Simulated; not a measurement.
**Molecular dynamics of BAsO$_{4}$ (part 2 of 3)**

Continued. System: BAsO$_{4}$ (18 atoms in the cell). Method: DFT PBE, scalar-relativistic, plane waves, PAW, no spin polarisation; cutoff 420 eV, 2×2×2 k-mesh, Fermi–Dirac smearing of 0.02 eV. The structure derives from an entry of the Crystallography Open Database. It belongs to a series of runs on one base structure; here: dynamics (NVT, Nosé–Hoover thermostat) at 200 K, volume × 1.0.

Geometry of the input (Å; fractional positions):
```
-4.4580  0.0000  0.0000
0.0000  0.0000  -6.7960
2.2290  -6.6870  3.3980
B  0.5000  0.2500  1.0000
B  0.1667  0.9167  0.3333
B  0.8333  0.5833  0.6667
As 0.6667  0.6667  0.3333
As 0.3333  0.3333  0.6667
As 0.0000  0.0000  0.0000
O  0.4200  0.4400  0.1600
O  0.0867  0.1067  0.4933
O  0.7533  0.7733  0.8267
O  0.7933  0.1933  0.1067
O  0.4600  0.8600  0.4400
O  0.1267  0.5267  0.7733
O  0.2467  0.9467  0.1733
O  0.9133  0.6133  0.5067
O  0.5800  0.2800  0.8400
O  0.8733  0.7533  0.2267
O  0.5400  0.4200  0.5600
O  0.2067  0.0867  0.8933
```

### The program's output, continued
```
md step    37: t =   111.00 fs  T =   300.1 K  F+E_penalty+E_count = -21845.29816659 eV  E_kin = 0.659372 eV  conserved = -21844.43933651 eV  P_inst = 2.1271 GPa  (5 SCF iters)
SCF 39 converged in 5 iterations: F = -21845.388409 eV  dr2 = 7.39e-8
md step    38: t =   114.00 fs  T =   335.0 K  F+E_penalty+E_count = -21845.38840939 eV  E_kin = 0.736047 eV  conserved = -21844.44296346 eV  P_inst = 2.9048 GPa  (5 SCF iters)
SCF 40 converged in 5 iterations: F = -21845.346601 eV  dr2 = 5.98e-8
md step    39: t =   117.00 fs  T =   313.2 K  F+E_penalty+E_count = -21845.34660065 eV  E_kin = 0.688224 eV  conserved = -21844.43840817 eV  P_inst = 3.8343 GPa  (5 SCF iters)
SCF 41 converged in 8 iterations: F = -21845.244116 eV  dr2 = 1.72e-8
md step    40: t =   120.00 fs  T =   264.6 K  F+E_penalty+E_count = -21845.24411637 eV  E_kin = 0.581501 eV  conserved = -21844.43298144 eV  P_inst = 4.7153 GPa  (8 SCF iters)
SCF 42 converged in 5 iterations: F = -21845.166050 eV  dr2 = 8.52e-8
md step    41: t =   123.00 fs  T =   225.3 K  F+E_penalty+E_count = -21845.16604983 eV  E_kin = 0.494995 eV  conserved = -21844.43325767 eV  P_inst = 5.3913 GPa  (5 SCF iters)
SCF 43 converged in 6 iterations: F = -21845.119834 eV  dr2 = 2.47e-8
md step    42: t =   126.00 fs  T =   200.2 K  F+E_penalty+E_count = -21845.11983423 eV  E_kin = 0.440032 eV  conserved = -21844.43512248 eV  P_inst = 5.8858 GPa  (6 SCF iters)
SCF 44 converged in 5 iterations: F = -21845.083598 eV  dr2 = 3.58e-8
md step    43: t =   129.00 fs  T =   180.9 K  F+E_penalty+E_count = -21845.08359832 eV  E_kin = 0.397579 eV  conserved = -21844.43546600 eV  P_inst = 6.2760 GPa  (5 SCF iters)
SCF 45 converged in 5 iterations: F = -21845.050497 eV  dr2 = 5.49e-8
md step    44: t =   132.00 fs  T =   163.2 K  F+E_penalty+E_count = -21845.05049675 eV  E_kin = 0.358533 eV  conserved = -21844.43644018 eV  P_inst = 6.5575 GPa  (5 SCF iters)
SCF 46 converged in 5 iterations: F = -21845.009675 eV  dr2 = 2.64e-8
md step    45: t =   135.00 fs  T =   143.0 K  F+E_penalty+E_count = -21845.00967451 eV  E_kin = 0.314122 eV  conserved = -21844.43594807 eV  P_inst = 6.6658 GPa  (5 SCF iters)
SCF 47 converged in 5 iterations: F = -21844.972993 eV  dr2 = 7.35e-8
md step    46: t =   138.00 fs  T =   126.6 K  F+E_penalty+E_count = -21844.97299281 eV  E_kin = 0.278098 eV  conserved = -21844.43204081 eV  P_inst = 6.5067 GPa  (5 SCF iters)
SCF 48 converged in 6 iterations: F = -21844.995706 eV  dr2 = 3.40e-8
md step    47: t =   141.00 fs  T =   136.6 K  F+E_penalty+E_count = -21844.99570608 eV  E_kin = 0.300240 eV  conserved = -21844.42980190 eV  P_inst = 5.9916 GPa  (6 SCF iters)
SCF 49 converged in 5 iterations: F = -21845.107717 eV  dr2 = 3.95e-8
md step    48: t =   144.00 fs  T =   184.7 K  F+E_penalty+E_count = -21845.10771703 eV  E_kin = 0.405952 eV  conserved = -21844.43305381 eV  P_inst = 5.1426 GPa  (5 SCF iters)
SCF 50 converged in 5 iterations: F = -21845.260256 eV  dr2 = 6.41e-8
md step    49: t =   147.00 fs  T =   249.9 K  F+E_penalty+E_count = -21845.26025575 eV  E_kin = 0.549115 eV  conserved = -21844.43859179 eV  P_inst = 4.1382 GPa  (5 SCF iters)
SCF 51 converged in 8 iterations: F = -21845.369538 eV  dr2 = 1.18e-8
md step    50: t =   150.00 fs  T =   296.1 K  F+E_penalty+E_count = -21845.36953779 eV  E_kin = 0.650684 eV  conserved = -21844.44150530 eV  P_inst = 3.2009 GPa  (8 SCF iters)
SCF 52 converged in 5 iterations: F = -21845.389281 eV  dr2 = 8.50e-8
md step    51: t =   153.00 fs  T =   303.1 K  F+E_penalty+E_count = -21845.38928109 eV  E_kin = 0.666016 eV  conserved = -21844.44043575 eV  P_inst = 2.4462 GPa  (5 SCF iters)
SCF 53 converged in 5 iterations: F = -21845.334934 eV  dr2 = 4.78e-8
md step    52: t =   156.00 fs  T =   277.4 K  F+E_penalty+E_count = -21845.33493429 eV  E_kin = 0.609669 eV  conserved = -21844.43689112 eV  P_inst = 1.8448 GPa  (5 SCF iters)
SCF 54 converged in 4 iterations: F = -21845.261260 eV  dr2 = 8.42e-8
md step    53: t =   159.00 fs  T =   243.1 K  F+E_penalty+E_count = -21845.26126034 eV  E_kin = 0.534159 eV  conserved = -21844.43366599 eV  P_inst = 1.3065 GPa  (4 SCF iters)
SCF 55 converged in 5 iterations: F = -21845.217565 eV  dr2 = 4.33e-8
md step    54: t =   162.00 fs  T =   221.3 K  F+E_penalty+E_count = -21845.21756504 eV  E_kin = 0.486219 eV  conserved = -21844.43346155 eV  P_inst = 0.8078 GPa  (5 SCF iters)
SCF 56 converged in 5 iterations: F = -21845.207255 eV  dr2 = 2.88e-8
md step    55: t =   165.00 fs  T =   213.5 K  F+E_penalty+E_count = -21845.20725507 eV  E_kin = 0.469111 eV  conserved = -21844.43624291 eV  P_inst = 0.4604 GPa  (5 SCF iters)
SCF 57 converged in 5 iterations: F = -21845.188855 eV  dr2 = 3.53e-8
md step    56: t =   168.00 fs  T =   202.2 K  F+E_penalty+E_count = -21845.18885504 eV  E_kin = 0.444215 eV  conserved = -21844.43906944 eV  P_inst = 0.4533 GPa  (5 SCF iters)
SCF 58 converged in 5 iterations: F = -21845.121595 eV  dr2 = 2.88e-8
md step    57: t =   171.00 fs  T =   170.4 K  F+E_penalty+E_count = -21845.12159455 eV  E_kin = 0.374512 eV  conserved = -21844.43840998 eV  P_inst = 0.9052 GPa  (5 SCF iters)
SCF 59 converged in 5 iterations: F = -21845.018260 eV  dr2 = 2.22e-8
md step    58: t =   174.00 fs  T =   124.5 K  F+E_penalty+E_count = -21845.01825992 eV  E_kin = 0.273604 eV  conserved = -21844.43374908 eV  P_inst = 1.7482 GPa  (5 SCF iters)
SCF 60 converged in 5 iterations: F = -21844.950249 eV  dr2 = 7.93e-8
md step    59: t =   177.00 fs  T =    94.9 K  F+E_penalty+E_count = -21844.95024932 eV  E_kin = 0.208631 eV  conserved = -21844.42929512 eV  P_inst = 2.7515 GPa  (5 SCF iters)
SCF 61 converged in 8 iterations: F = -21844.983990 eV  dr2 = 1.28e-8
md step    60: t =   180.00 fs  T =   109.5 K  F+E_penalty+E_count = -21844.98399040 eV  E_kin = 0.240631 eV  conserved = -21844.42999629 eV  P_inst = 3.6862 GPa  (8 SCF iters)
SCF 62 converged in 5 iterations: F = -21845.108674 eV  dr2 = 3.57e-8
md step    61: t =   183.00 fs  T =   163.0 K  F+E_penalty+E_count = -21845.10867398 eV  E_kin = 0.358277 eV  conserved = -21844.43594933 eV  P_inst = 4.4854 GPa  (5 SCF iters)
iter 1 solved again at ethr=2.29e-5 eV; its pass at ethr=3.10e-3 eV (dr2=2.89e-2 eV) is discarded
SCF iter   1: F=—  HF=-21845.245413 eV  |F-HF|=—  |Δ(HF+E_count)|=         —  Δρ=5.25e-3  dr2=3.52e-2  ethr=2.29e-5  ⟨swp⟩=6.8  Hψ=1498  notcnv=0
preconditioner: auto → Resta (q_TF=auto, 2.521 Å⁻¹)  ε∞=3.4  [insulator: Δε(μ)=5.354 eV  Ē_g=16.408 eV  σ=0.020 eV  W_gap=1.00  n_scr=46 (ndim 8)  ℏωp=25.6 eV  f_vac=0.150  D(μ)=0.00/eV (n_scr^D=0)  ε∞_Penn≈3.4]
SCF iter   2: F=—  HF=-21845.236565 eV  |F-HF|=—  |Δ(HF+E_count)|=   8.85e-3  Δρ=2.37e-3  dr2=5.63e-3  ethr=2.29e-5  ⟨swp⟩=3.5  Hψ=587  notcnv=0
SCF iter   3: F=—  HF=-21845.235469 eV  |F-HF|=—  |Δ(HF+E_count)|=   1.10e-3  Δρ=6.55e-4  dr2=4.66e-4  ethr=4.47e-6  ⟨swp⟩=2.2  Hψ=560  notcnv=0
SCF iter   4: F=—  HF=-21845.235383 eV  |F-HF|=—  |Δ(HF+E_count)|=   8.57e-5  Δρ=2.07e-4  dr2=4.80e-5  ethr=3.70e-7  ⟨swp⟩=2.0  Hψ=557  notcnv=0
SCF iter   5: F=—  HF=-21845.235466 eV  |F-HF|=—  |Δ(HF+E_count)|=   8.32e-5  Δρ=6.36e-5  dr2=7.20e-6  ethr=3.81e-8  ⟨swp⟩=2.8  Hψ=519  notcnv=0
SCF iter   6: F=—  HF=-21845.235465 eV  |F-HF|=—  |Δ(HF+E_count)|=   1.15e-6  Δρ=1.99e-5  dr2=6.88e-7  ethr=5.71e-9  ⟨swp⟩=2.0  Hψ=544  notcnv=0
SCF iter   7: F=—  HF=-21845.235466 eV  |F-HF|=—  |Δ(HF+E_count)|=   4.78e-7  Δρ=9.90e-6  dr2=1.52e-7  ethr=7.94e-11  ⟨swp⟩=5.0  Hψ=1018  notcnv=0
SCF iter   8: F=-21845.235466 eV  HF=-21845.235466 eV  |F-HF|=8.86e-9  |Δ(HF+E_count)|=   1.54e-9  Δρ=2.34e-6  dr2=9.13e-9  ethr=7.94e-11  ⟨swp⟩=4.0  Hψ=980  notcnv=0
SCF 63 converged in 8 iterations: F = -21845.235466 eV  dr2 = 9.13e-9
md step    62: t =   186.00 fs  T =   217.2 K  F+E_penalty+E_count = -21845.23546560 eV  E_kin = 0.477361 eV  conserved = -21844.44234281 eV  P_inst = 5.2492 GPa  (8 SCF iters)
```

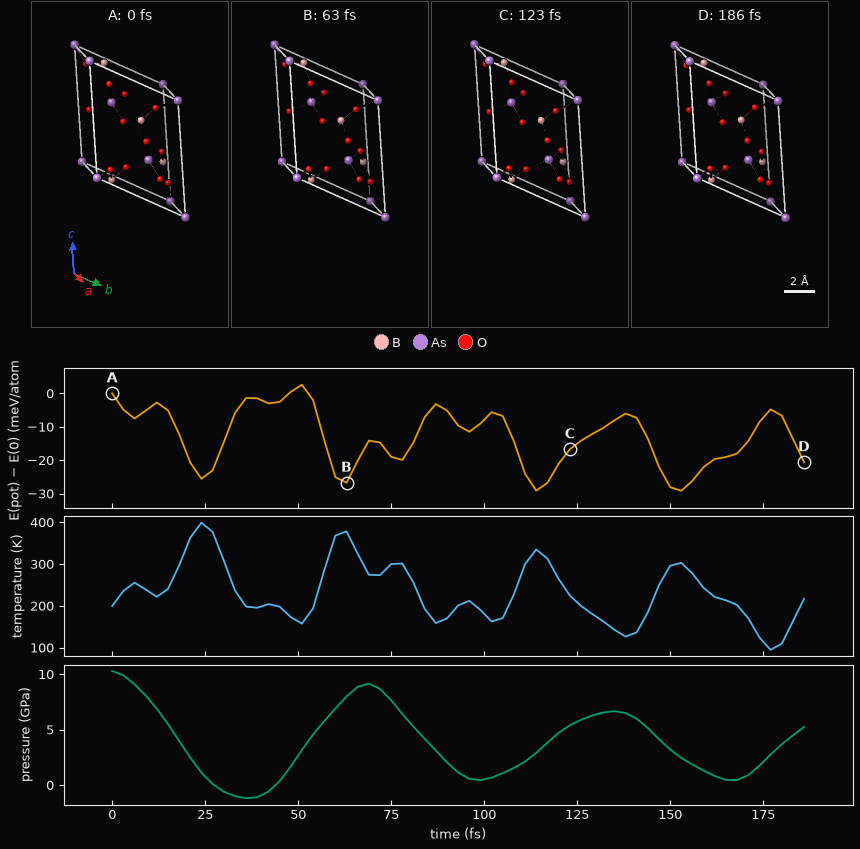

Fig. 1: Frames of the molecular dynamics (ball-and-stick, reduced simulation cell, seen slightly off an axis) above the curves, on which the letters mark them. The trajectory kept here has 63 frames over 186 fs. The temperature starts at 200 K, ranges from 95 to 399 K and averages 207 K over the second half. The potential energy ends 20.6 meV/atom below its first value. The conserved quantity stays within 1.2 meV/atom. With the common drift removed, the root-mean-square displacement is 0.06 Å, and O14 has moved furthest (0.09 Å).

```
SCF converged after 8 iterations
Free energy (F): -21845.235466 eV
Harris-Foulkes:  -21845.235466 eV  (|F-HF|=8.86e-9)
Internal energy: -21845.235466 eV  (E = F + TS)
E sigma→0 (E₀):  -21845.235466 eV
Fermi energy:    6.523288 eV
--- Per-component energies (eV) ---
  E_band       = -1248.727804
  E_kinetic    = 2570.008077
  E_local      = -12017.398647  (includes V_loc(G=0)·N_el)
  E_nonlocal   = -1380.825379
  E_hartree    = 5416.235009
  E_xc         = -1211.603229
  E_vxc        = -1472.946047  (∫ρ·V_xc dr)
  E_paw        = -7664.277406  (= ΣΔE_a)
  E_vpaw       = 219.935905  (= ΣTr[D̂ρ^β])
  E_aug_tail   = 0.029753  (compensation charges beyond the density's cutoff)
  E_ewald      = -7557.403643
  E_smearing   = -0.000000  (= −TS)
  E_closure    = -0.000000  (closes the sum)
  Σ components = -21845.235466   (vs F -21845.235466, Δ=0.00e0)
--- Forces (eV/Å), atoms counted from 1 ---
  atom   1  B     -0.59635536    -0.29486237     0.43387652
  atom   2  B      0.16610953    -0.03527299    -1.77089293
  atom   3  B      0.37730779     0.07495941     0.03921081
  atom   4  As    -0.49352809     0.52629530     0.36281272
  atom   5  As    -0.34764982     0.19205798    -0.02146994
  atom   6  As     0.65275886    -0.32487197     0.19549869
  atom   7  O      0.79838983    -0.12077618    -0.77203445
  atom   8  O      0.05977888     0.94661710     0.37899401
  atom   9  O     -0.22389784     0.64558147    -0.46000673
  atom  10  O      0.56726210     0.76700300     0.10962107
  atom  11  O      0.72677988    -0.60039457     0.25190581
  atom  12  O      0.46909622     0.19320932     0.38234315
  atom  13  O     -0.14269657    -0.83316031     0.36818553
  atom  14  O     -0.34643080    -0.52529270    -0.08205865
  atom  15  O     -0.50295268    -0.05769712    -0.70691944
  atom  16  O     -0.24275501     0.21418917     0.64575786
  atom  17  O     -0.64267164    -0.55808308     0.09994809
  atom  18  O     -0.27855143    -0.20951364     0.54520593
  max |Σ_I F_I| component: 2.20e-5 eV/Å
--- Stress (GPa, compression-positive) ---
        5.609492      -0.192262      -0.783025
       -0.192302       3.675347       0.108720
       -0.783025       0.108725       5.663184
  P = ⅓ Tr σ = 4.9827 GPa (49.827 kbar)
--- MD trajectory: 62 steps, t = 0.0 → 186.0 fs ---
  final state: T = 217.2 K   F+E_penalty+E_count = -21845.23546560 eV   E_kin = 0.477361 eV
  conserved energy: peak-to-peak 2.089e-2 eV (1.161e-3 eV/atom) over 186.0 fs
```

### Trajectory as extended XYZ (Å, eV, eV/Å), 11 of the 63 frames kept, from step=0 to step=62
```
18
Lattice="-4.4580 0.0000 0.0000 0.0000 0.0000 -6.7960 2.2290 -6.6870 3.3980" Properties=species:S:1:pos:R:3:forces:R:3 step=0 time_fs=0.0 energy=-21844.86466 temperature=200.0 pressure_GPa=10.29
B     0.0000   -6.6870    1.6990   -0.0001  -0.0005  -0.0023
B     0.0000   -2.2290   -5.0970   -0.0001  -0.0005  -0.0023
B    -2.2290   -4.4580   -1.6990   -0.0001  -0.0005  -0.0023
As   -2.2290   -2.2290   -3.3980   -0.0001   0.0000   0.0015
As    0.0000   -4.4580    0.0000   -0.0001   0.0000   0.0015
As    0.0000    0.0000    0.0000   -0.0001   0.0000   0.0015
O    -1.5157   -1.0699   -2.4466    0.4946   1.7652   0.5658
O     0.7133   -3.2989    0.9514    0.4946   1.7652   0.5658
O    -1.5157   -5.5279   -2.4466    0.4946   1.7652   0.5658
O    -3.2989   -0.7133   -0.9514    1.7604  -0.4951  -0.5649
O    -1.0699   -2.9423   -4.3494    1.7604  -0.4951  -0.5649
O     1.1591   -5.1713   -0.9514    1.7604  -0.4951  -0.5649
O    -0.7133   -1.1591   -5.8446   -0.4945  -1.7649   0.5648
O    -2.9423   -3.3881   -2.4466   -0.4945  -1.7649   0.5648
O    -0.7133   -5.6171    0.9514   -0.4945  -1.7649   0.5648
O    -3.3881   -1.5157   -4.3494   -1.7603   0.4952  -0.5649
O    -1.1591   -3.7447   -0.9514   -1.7603   0.4952  -0.5649
O     1.0699   -5.9737    2.4466   -1.7603   0.4953  -0.5649
18
Lattice="-4.4580 0.0000 0.0000 0.0000 0.0000 -6.7960 2.2290 -6.6870 3.3980" Properties=species:S:1:pos:R:3:forces:R:3 step=6 time_fs=18.0 energy=-21845.08424 temperature=296.9 pressure_GPa=3.98
B    -0.0049   -6.7074    1.6829   -0.1348   0.9600   0.6072
B    -0.0083   -2.2214   -5.0640   -0.0651  -0.0444  -0.9464
B    -2.1954   -4.4556   -1.6785   -0.0332  -0.6752  -0.0939
As   -2.2396   -2.2128   -3.3891    0.1645  -0.6334  -0.2480
As    0.0123   -4.4717    0.0026   -0.4552   0.1057  -0.0674
As   -0.0134    0.0099   -0.0139    0.7369  -0.3059   0.4941
O    -1.4698   -0.9896   -2.4454    0.1731  -0.7907  -1.2321
O     0.6844   -3.2043    0.9305    1.2143  -1.2435  -0.8155
O    -1.4614   -5.5028   -2.3947   -0.0043  -0.4441  -1.0933
O    -3.1810   -0.7380   -0.9160   -1.2788  -0.3036   0.9158
O    -1.0281   -2.9817   -4.3649   -0.4997   0.3839   1.4534
O     1.2221   -5.2519   -0.9746   -0.6901   0.5453   1.3093
O    -0.7101   -1.2832   -5.9065   -0.7127   1.4576  -0.8674
O    -2.9358   -3.5051   -2.4605   -0.6334   1.4367  -1.3924
O    -0.7730   -5.6628    0.9928    0.2436   0.3269  -1.2220
O    -3.4277   -1.4425   -4.3900    0.3582  -0.4094   1.4926
O    -1.2410   -3.6852   -0.9225    0.8178  -0.4340   0.9566
O     0.9885   -5.9263    2.4502    0.7989   0.0683   0.7492
18
Lattice="-4.4580 0.0000 0.0000 0.0000 0.0000 -6.7960 2.2290 -6.6870 3.3980" Properties=species:S:1:pos:R:3:forces:R:3 step=12 time_fs=36.0 energy=-21844.88888 temperature=198.3 pressure_GPa=-1.19
B    -0.0164   -6.6414    1.7466    0.4446  -0.7008  -0.6777
B    -0.0206   -2.2223   -5.1810    0.3429  -0.0589   1.2528
B    -2.2123   -4.5039   -1.6836   -0.1251   0.5555  -0.1650
As   -2.2433   -2.2141   -3.3882    0.0150   0.7055  -0.4703
As    0.0089   -4.4806    0.0029   -0.1976   0.4268   0.3384
As   -0.0013    0.0099   -0.0124    0.0338   0.0250   0.2006
O    -1.4377   -0.9339   -2.5511   -1.1178   0.3413   1.1913
O     0.8232   -3.2226    0.8371   -1.2663   0.6944   0.8920
O    -1.4130   -5.4944   -2.4825   -0.8529   0.7767   0.8193
O    -3.1788   -0.7829   -0.8023    0.7766   0.8451  -1.3844
O    -0.9688   -2.9590   -4.2402    0.5900   0.2160  -1.5397
O     1.2471   -5.2513   -0.8477    0.7102   0.0607  -1.2608
O    -0.8102   -1.2694   -6.0367    0.6733  -0.8832   1.2966
O    -2.9992   -3.5154   -2.5969    0.7171  -0.9667   1.6006
O    -0.8029   -5.7035    0.8814    0.6399  -0.5110   1.1458
O    -3.5044   -1.4399   -4.2763   -0.2044  -0.5551  -1.0181
O    -1.2761   -3.7110   -0.8092   -0.5024  -0.4296  -1.2772
O     0.9920   -5.8533    2.5491   -0.6771  -0.5414  -0.9442
```

Run time: the PBE dynamics run behind this (18 atoms in its input) took 93 s on 4 threads (processor not recorded). The command was `dft run input.yaml --threads 4 --pin off --max-ram 5120MiB --backend cpu --events-out ev --progress --plain --runs-dir out`. The program was a development build.
